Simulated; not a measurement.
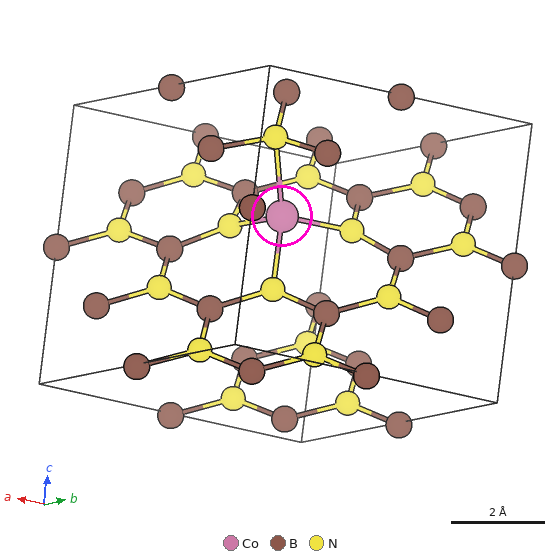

Structure drawing (ball-and-stick), viewed from a general direction. The box is the supercell; atoms on or close to its faces, edges and corners are drawn wherever they repeat. The host is BN, in a cell of 32 sites, and the cell carries a charge of +1. A ring marks the defect's site.

Identify the point defect.

Answer. Cobalt on a boron site (a substitutional impurity). It is bonded to four N in a distorted tetrahedral arrangement at about 1.8 to 2.1 Å.

Computational set-up: DFT PBE+D3(BJ), scalar-relativistic, plane waves, PAW, plane-wave cutoff 420 eV, a 2×2×2 k-point grid, Gaussian smearing of 0.01 eV, collinear spins.

Is the defect spin-polarised?

Answer. Yes, a net moment of 1.0 μB per cell in this solution.

The atoms were relaxed in the host's cell with DFT PBE+D3(BJ), scalar-relativistic, plane waves, PAW.

The PBE+D3(BJ) relaxation behind this (32 atoms in its input) took 84 s on 4 threads of Arm Neoverse V2, with a peak memory of 0.95 GiB. The machine was shared, so the time is rough. The program was a development build.
